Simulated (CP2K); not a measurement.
## Energy of PdRh along an even scaling of the cell

System: PdRh (2 atoms in the cell).
Method: Kohn-Sham DFT of a periodic cell, PBEsol, GTH-PBE with UZH-TZVP basis, no spin polarisation (CP2K 2026.2).

The 6 runs differ only in the geometry, by an even scaling of the cell at fixed fractional positions. The structure derives from a Materials Project entry.

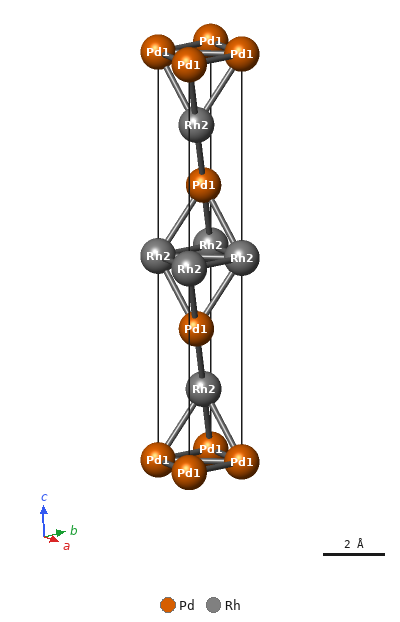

Figure 1. The structure of run 4 (ball-and-stick view of the cell 3 times as large as that of the calculation, set on its symmetry axes, seen slightly off an axis; atoms are numbered from 1 in the order of the input). An atom can appear more than once, as a periodic image.

**Input of run 4**
```
&GLOBAL
  PROJECT pdrh_eos
  RUN_TYPE ENERGY_FORCE
  PRINT_LEVEL LOW
&END GLOBAL
&FORCE_EVAL
  METHOD QS
  STRESS_TENSOR ANALYTICAL
  &DFT
    BASIS_SET_FILE_NAME BASIS_MOLOPT_UZH
    POTENTIAL_FILE_NAME POTENTIAL_UZH
    WFN_RESTART_FILE_NAME previous-RESTART.kp
    &MGRID
      CUTOFF 500
      REL_CUTOFF 60
      NGRIDS 4
    &END MGRID
    &QS
      METHOD GPW
      EPS_DEFAULT 1.0E-10
    &END QS
    &KPOINTS
      SCHEME MONKHORST-PACK 11 11 11
      GAMMA_CENTERED T
      SYMMETRY T
      SYMMETRY_BACKEND SPGLIB
    &END KPOINTS
    &SCF
      SCF_GUESS RESTART
      EPS_SCF 1.0E-6
      MAX_SCF 100
      ADDED_MOS 16
      CHOLESKY OFF
      EPS_EIGVAL 1.0E-7
      &DIAGONALIZATION ON
        ALGORITHM STANDARD
      &END DIAGONALIZATION
      &MIXING ON
        METHOD BROYDEN_MIXING
        ALPHA 0.4
        BETA 1.5
        NBUFFER 8
      &END MIXING
      &SMEAR ON
        METHOD FERMI_DIRAC
        ELECTRONIC_TEMPERATURE [K] 580.226
      &END SMEAR
    &END SCF
    &XC
      &XC_FUNCTIONAL
        &GGA_X_PBE_SOL
        &END GGA_X_PBE_SOL
        &GGA_C_PBE_SOL
        &END GGA_C_PBE_SOL
      &END XC_FUNCTIONAL
    &END XC
    &PRINT
      &KPOINTS ON
      &END KPOINTS
      &MULLIKEN ON
      &END MULLIKEN
      &MO ON
        ENERGIES T
        OCCUPATION_NUMBERS T
        &EACH
          QS_SCF 0
        &END EACH
        ADD_LAST NUMERIC
      &END MO
    &END PRINT
  &END DFT
  &SUBSYS
    &CELL
      A 4.8006035409 0.0000000000 0.0000000000
      B 3.9975739871 2.6580437496 0.0000000000
      C 3.9975739871 1.2077190437 2.3678283905
      PERIODIC XYZ
    &END CELL
    &COORD
      SCALED
      Pd  0.0000000000 0.0000000000 0.0000000000
      Rh  0.5000000000 0.5000000000 0.5000000000
    &END COORD
    &KIND Pd
      BASIS_SET TZVP-MOLOPT-PBE-GTH-q18
      POTENTIAL GTH-PBE-q18
    &END KIND
    &KIND Rh
      BASIS_SET TZVP-MOLOPT-PBE-GTH-q17
      POTENTIAL GTH-PBE-q17
    &END KIND
    &PRINT
      &ATOMIC_COORDINATES ON
      &END ATOMIC_COORDINATES
      &CELL ON
      &END CELL
    &END PRINT
  &END SUBSYS
  &PRINT
    &FORCES ON
    &END FORCES
    &STRESS_TENSOR ON
    &END STRESS_TENSOR
  &END PRINT
&END FORCE_EVAL
```

Command:
```bash
OMP_NUM_THREADS=1 cp2k.psmp -i pdrh_eos.inp -o pdrh_eos.out
```

Lattice vectors (Å) and fractional positions of run 4:
```
   4.800604    0.000000    0.000000
   3.997574    2.658044    0.000000
   3.997574    1.207719    2.367828
Pd  0.000000  0.000000  0.000000
Rh  0.500000  0.500000  0.500000
```

Run 2 differs from it as follows:
```diff
-      A 4.8006035409 0.0000000000 0.0000000000
-      B 3.9975739871 2.6580437496 0.0000000000
-      C 3.9975739871 1.2077190437 2.3678283905
+      A 4.7045655951 0.0000000000 0.0000000000
+      B 3.9176009607 2.6048685479 0.0000000000
+      C 3.9176009607 1.1835581533 2.3204590602
```

**Results, with one run withheld**

```tsv
run	volume per atom (Å³)	free energy per atom, from the lowest run given (meV)	pressure (GPa)
1	13.922	0.00	4.27
2	14.218	?	?
3	14.515	3.82	−5.89
4	15.107	40.66	−13.69
5	15.403	68.97	−16.86
6	15.699	102.75	−19.62
```

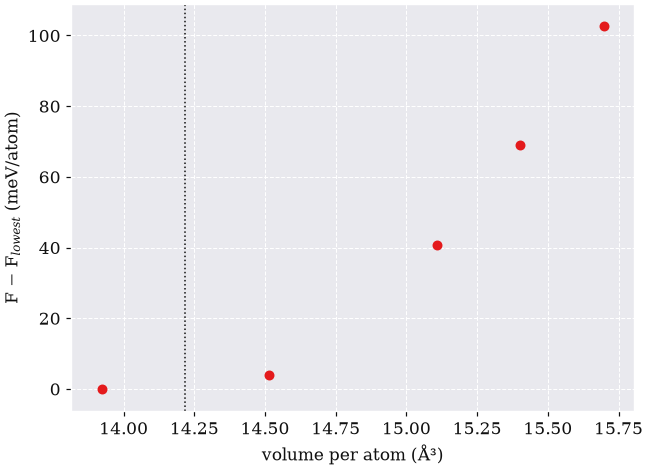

Figure 2. Free energy per atom of the runs given; the dotted line marks run 2.

Fit the runs given and predict run 2.

A cubic polynomial in V^(−2/3) (the Birch–Murnaghan form), fitted to the 5 runs given, misses them by at most 0.01 meV per atom. With x = V^(−2/3) − 0.16510 Å⁻², it reads F = 25.02 − 9541 x + 7.9172e+05 x² + 3.3279e+06 x³ (meV per atom). At run 2 it gives −2.80 meV per atom, and the run itself gives −2.78. The slope of the fit gives a pressure −dF/dV of −1.14 GPa there, and the run prints −1.14 GPa. The fit has its minimum at 14.153 Å³ per atom, where V d²F/dV² gives 250 GPa. Cell shape and fractional positions are held, so this is the stiffness under even scaling; the relaxed bulk modulus wasn't computed.

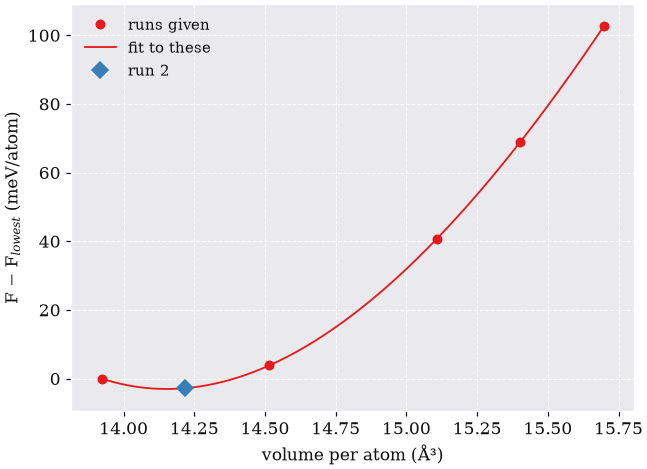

Figure 3. The fit and the withheld run.

**Some lines of the output (run 2)**
```
[...]
 CELL| Volume [angstrom^3]:                                            28.436704
 CELL_REF| Volume [angstrom^3]:                                        28.436704
                        Smear method:                                FERMI_DIRAC
  Step     Update method      Time    Convergence         Total energy    Change
  Fermi energy:                                                 0.60026774040418
  Total energy:                                              -235.94256084932377
  Total energy (extrapolated to T->0):                       -235.94197628288057
 MO| E(Fermi):            0.600268 a.u.         16.334116 eV
```

Cost: 6 timed runs behind this (PBEsol single point; inputs of 2 atoms) needed 3.6 to 6.1 min of wall time each (median 4 min), on one thread of Arm Neoverse V2. The hosts were shared, so the times are rough.
